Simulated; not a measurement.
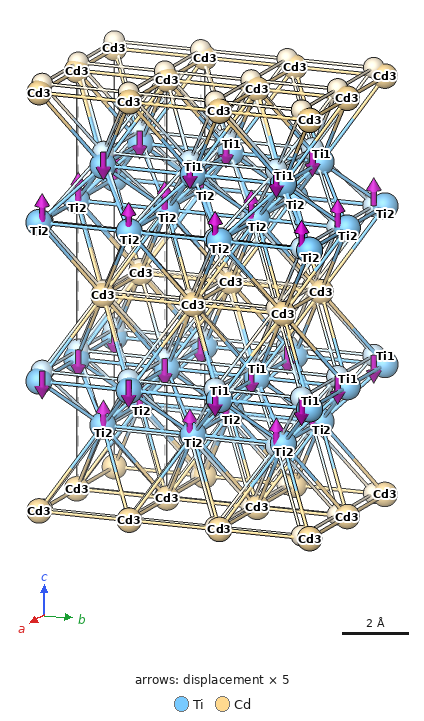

A symmetric starting cell of Ti2Cd, drawn pale, and a changed version of it, drawn solid. The purple arrows show how the atoms are displaced (without the part that the change of the cell carries along), magnified 5 times. Besides, the cell is strained by −1.7 % along c and +4.3 % across it (volume +6.9 %). A ball-and-stick model of the conventional cell (2 times the calculation's cell), repeated 2 × 3 × 1 with one cell outlined, seen slightly off an axis. Lengths and directions refer to the drawn axes.

The calculation used DFT PBEsol, scalar-relativistic, plane waves, PAW. (plane-wave cutoff 420 eV; k-point mesh 20 × 20 × 20; occupations gaussian; smearing width 0.1 eV; no spin polarisation)

### How are the atoms displaced, and what does the calculation give?

The Ti atoms are displaced by 0.18 Å relative to the cell: Ti1 0.18 Å along −c. No relaxation follows. The starting cell wasn't computed here and needn't be at equilibrium, so the pressure needn't be due to the change alone. The pressure is −3.7 GPa (not all of it need come from the change, since the unchanged cell can be under pressure at this level too). The principal stresses (compression positive) are 0.2 GPa along c and −5.7 GPa across it. The largest forces, 2.2 eV/Å, act on Ti1 and Ti2; on Ti1 it points along +c. The forces point straight back along the displacements (cosine −1.00). Near-neighbour distances before and after: Ti–Ti 2.837 → 2.645 Å, Cd–Ti 3.112 → 3.275 Å, Ti–Ti 2.865 → 2.988 Å, Cd–Cd 2.865 → 2.988 Å. The space group stays I4/mmm (No. 139).

The PBEsol single point behind this (3 atoms in its input) took 61 s on one thread (processor not recorded). The program was a development build.
